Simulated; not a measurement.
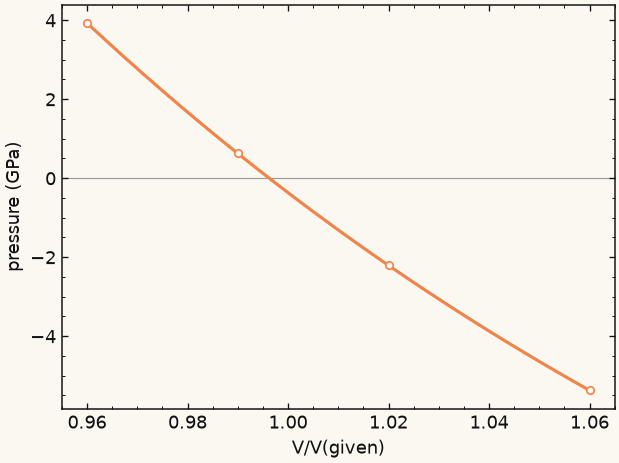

The figure shows the pressure against V/V(given).

Computed with an electronic-structure code: periodic Kohn-Sham DFT of a crystal at fixed atoms, scaled to the stated factor times the given cell; pressure positive in compression, energy less spherical unpolarised free atoms. Level: PBEsol.

### For which of these solids was it computed?
A. ZrS₂, P-3m1 (No. 164), 22.3 Å³/atom
B. La₃In, Pm-3m (No. 221), 32.9 Å³/atom
C. YIn₃, Pm-3m (No. 221), 24.3 Å³/atom

A, ZrS₂: pressure from −5.375 GPa to 3.928 GPa. The others give: La₃In, pressure from −3.823 GPa to −0.314 GPa; YIn₃, pressure from −3.321 GPa to 2.825 GPa.

For La₃In, limits of the calculation: field gradient without spin-orbit coupling on heavy atoms; no gap: field gradients move with the k mesh; no spin-orbit coupling on heavy atoms; the volumes run don't bracket the minimum of the energy, so any equilibrium value is extrapolated.

For YIn₃, limits of the calculation: field gradient without spin-orbit coupling on heavy atoms; no gap: field gradients move with the k mesh.

For ZrS₂, limits of the calculation: PAW files made with PBE; the atomic fractions, and in a volume scan the shape, are frozen while scaling, which makes layered, chain and framework solids too stiff.

Cost: 14 timed runs behind this (inputs of 3 to 4 atoms) took 3.9 to 81 s of wall time each (median 14 s), on one thread of Arm Neoverse V1 or Arm Neoverse V2. Launch command: `dft run input.yaml --threads 1 --pin off --max-ram 4096MiB --backend cpu --events-out ev --progress --plain --runs-dir out`. The hosts were shared, so the times are rough. The program was a development build.
